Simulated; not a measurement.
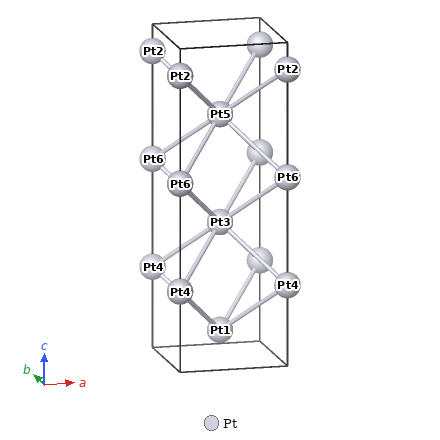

The system is Pt (Im-3m, No. 229; 6 atoms in the cell); the picture shows the reference structure. 
- Rigid slide and opening across a plane, one cut a cell; the plane is (0 0 1) of the conventional cell.
- First axis: slide along a1 + a2 (4.473 Å). Second axis: opening across the cut.
- Nothing is relaxed (rigid halves).
- The scan uses a 6 × 5 grid; 17 points were computed and 9 follow by symmetry. At 4 points there is no value (left out of the scan, as a rule where atoms come close).
- Points are written as (first, second).
- Energies are in mJ/m², from the lowest grid point.
- Computed with DFT PBE, scalar-relativistic, plane waves, PAW. Settings: cutoff 420 eV, k-mesh 14×14×5 in the order of the run's cell vectors, gaussian smearing 0.15 eV, no spin polarisation.

Its coordinates:

```xyz
6
Lattice="-3.1628 0.0000 0.0000 0.0000 -3.1628 0.0000 0.0000 0.0000 9.4884" Properties=species:S:1:pos:R:3 pbc="T T T"
Pt   -1.5814   -1.5814    0.7905
Pt    0.0000    0.0000    8.6975
Pt   -1.5814   -1.5814    3.9533
Pt    0.0000    0.0000    2.3719
Pt   -1.5814   -1.5814    7.1161
Pt    0.0000    0.0000    5.5347
```

The input of one point:

```yaml
crystal:
  lattice:
    - [-3.1627959429, 0.0, 0.0]
    - [0.0, -3.1627959429, 0.0]
    - [0.0, 0.0, 9.4883878288]
  atoms:
    - { symbol: Pt, position: [0.5, 0.5, 0.1666666667] }
    - { symbol: Pt, position: [0.0, 0.0, 0.0] }
    - { symbol: Pt, position: [0.5, 0.5, 0.5] }
    - { symbol: Pt, position: [0.0, 0.0, 0.3333333333] }
    - { symbol: Pt, position: [0.5, 0.5, 0.8333333333] }
    - { symbol: Pt, position: [0.0, 0.0, 0.6666666667] }
basis:
  ecutwfc: 420
kpoints:
  mp_grid: { grid: [14, 14, 5] }
hamiltonian:
  xc: pbe
  pseudopotentials: { kind: paw, paw: { folder: soft_1 } }
scf:
  occupations: { method: gaussian, width: 0.15 }
output:
  forces: true
  stress: true
  eigenvalues: true
```

Range: slide along a1 + a2 (4.473 Å) from 0.000 to 0.833; opening across the cut from −0.25 to 2.20 Å.

> What landscape does the calculation give?

The lowest grid point is at (0.000, 0.00 Å). Some other grid points that lie below all their computed neighbours, which need not make them true minima: (0.500, 1.00 Å) (1602 mJ/m² higher). The highest grid point, (0.333, 0.00 Å), lies 19852 mJ/m² above the lowest.

```tsv
second ↓, first →	0/6	1/6	2/6	3/6	4/6	5/6
2.20	3676	3654	3608	3583	3608	3654
1.00	1982	1863	1665	1602	1665	1863
0.40	505	987	3872	6904	3872	987
0.00	0	2810	19852	–	19852	2810
−0.25	341	6803	–	–	–	6803
```

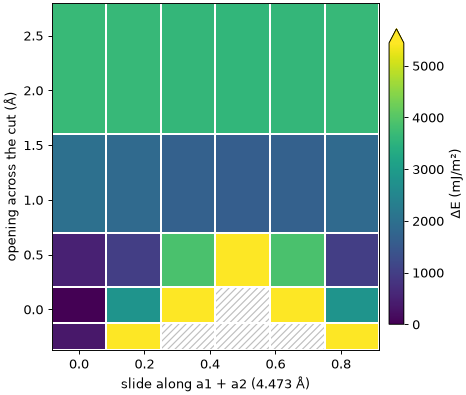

The picture shows one coloured cell a grid point, one colour for all values above the top of the scale, hatched blanks where no value was computed.

Each point was launched as `dft run input.yaml --threads 2 --pin off --max-ram 4096MiB --backend cpu --events-out ev --progress --plain --runs-dir out`. Time for the 17 points that were run: 24 min on 2 threads of Arm Neoverse N1, on a shared host.
